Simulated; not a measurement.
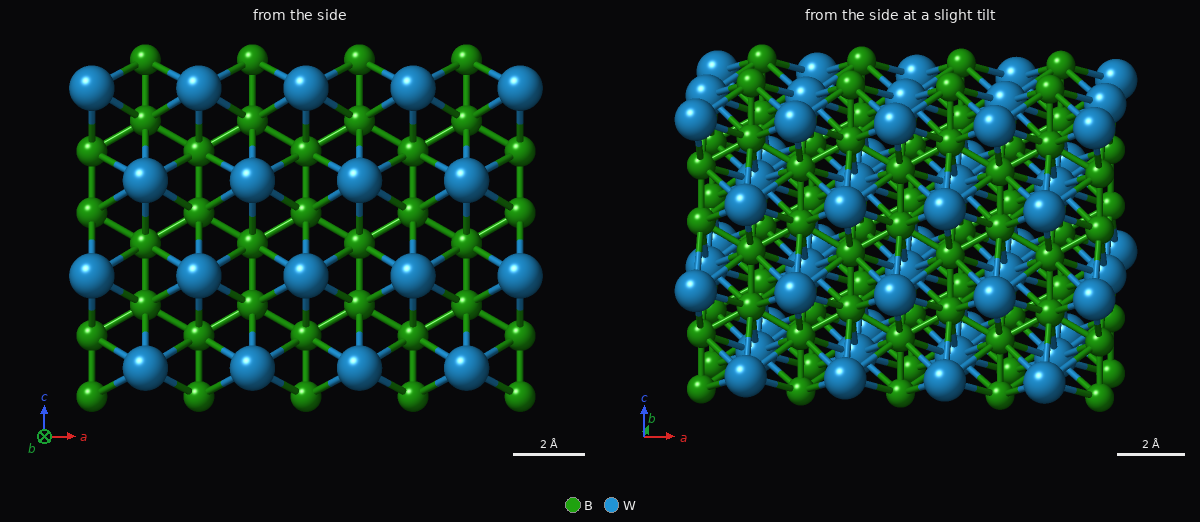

A ball-and-stick picture of a periodic slab, seen from the side and from the side at a slight tilt. The surface normal points up in side views; the vacuum is left out. 4×2 cells are drawn in the plane, with atoms at the edges repeated.

The cell holds 8 B, 4 W. The slab was cut from bulk B2W (P6/mmm).

> Name the terminations.

The top face ends in B, the bottom face in B. The two faces are alike.

> What height do the atoms span?

About 9 Å from the lowest to the highest atom.

> What layers make up the slab, from top to bottom?

Twelve planes: B / W / B / B / W / B / B / W / B / B / W / B.

> Index the surface.

(1 0 0).

The calculation used DFT PBE, scalar-relativistic, plane waves, PAW, with a 420 eV plane-wave basis, an 11×10×1 mesh of k-points, Gaussian smearing of 0.1 eV, no spin polarisation.

> What is the work function on either side?

5.60 eV on both faces.

The structure comes from a structure based on an entry of the Crystallography Open Database, from which, or from its relaxed cell, a slab was cut. The atoms were relaxed in a fixed cell with the program, DFT PBE, scalar-relativistic, plane waves, PAW.

Time and hardware: the PBE relaxation behind this (12 atoms in its input) took 2.2 min (wall time) on 2 threads of Arm Neoverse V1, with a peak memory of 0.69 GiB. Launch command: `dft run input.yaml --threads 2 --pin off --max-ram 5632MiB --backend cpu --events-out ev --progress --plain --runs-dir out`. The host was shared, so the time is rough. The program was a development build.
